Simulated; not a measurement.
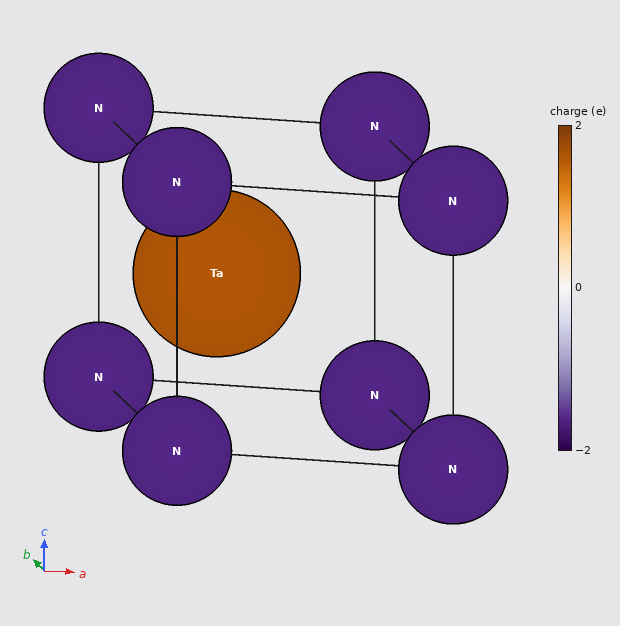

Crystal structure, spheres-only style, seen slightly off an axis. The frame is the simulation cell; atoms at its boundary are shown with their periodic copies. The atoms of this TaN cell are coloured by their Bader charge.

Setup: DFT, PAW plane waves, PBE; an energy cutoff of 420 eV, Brillouin-zone sampling on a 13×13×12 mesh, Fermi-Dirac smearing of 0.1 eV, no spin polarisation. The pressure of the cell is 19 GPa.

Who donates electrons here and who accepts them?

Answer. Most positive: Ta; most negative: N. Charges: about Ta +1.6 e; N -1.6 e.

The picture shows a structure as deposited in the Crystallography Open Database, scaled to 96.3 % of the listed volume; the geometry isn't optimised. A calculation with the program used it as input.

At this level of theory the cell isn't at rest (compressed, at 19 GPa), so its distances can differ from those at equilibrium, the more so the softer the solid.

Run time: the run behind this (2 atoms in its input) took 24 s (wall time) on one thread (processor not recorded). The program was a development build.
